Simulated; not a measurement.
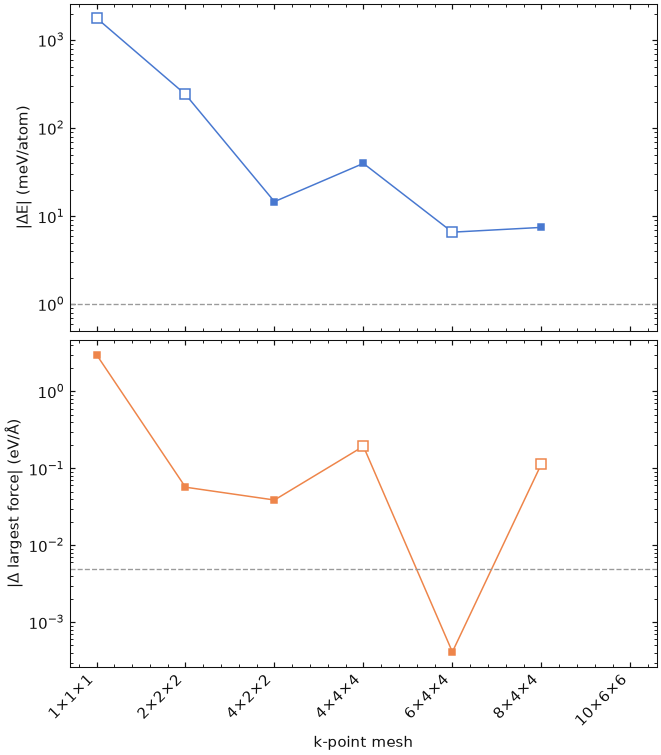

Convergence test: the k-point mesh is varied and all else is held.
The run: TiAl$_{3}$ (P1, 4 atoms in the cell), by the program, DFT PBEsol, scalar-relativistic, plane waves, PAW; cutoff 420 eV, Gaussian smearing of 0.1 eV.
ΔE is the free energy less its value at the densest setting, 10×6×6.
Dashed lines or grey bands mark the tolerance: 1 meV/atom and 0.005 eV/Å.
On logarithmic panels, open markers lie below the reference value and filled ones above.
The atoms sit off their equilibrium sites.

Q: What is enough for the free energy to 1 meV/atom?

A: The free energy at the last setting but one, 8×4×4, is still more than 1 meV/atom from the densest setting's value, so the scan doesn't show it converged. It is off by 1800 meV/atom at 1×1×1, 40 meV/atom at 4×4×4 and 7.5 meV/atom at 8×4×4. The system is metallic at this level, and the Fermi surface makes the k-point sum converge slowly and unevenly.

Q: How does the largest force behave (tolerance 0.005 eV/Å)?

A: The largest force at the last setting but one, 8×4×4, is still more than 0.005 eV/Å from the densest setting's value, so the scan doesn't show it converged. The closer agreement at 6×4×4 is by chance. It is off by 3 eV/Å at 1×1×1, 0.19 eV/Å at 4×4×4 and 0.11 eV/Å at 8×4×4.

Time and hardware: 7 timed runs behind this (PBEsol single point; inputs of 4 atoms) took 0.72 to 13 s of wall time each (median 3.3 s), on one thread of Intel Xeon Platinum 8488C (Sapphire Rapids). Launch command: `dft run input.yaml --threads 1 --pin off --max-ram 2560MiB --backend cpu --events-out ev --progress --plain --runs-dir out`. The hosts were shared, and the program was a development build.
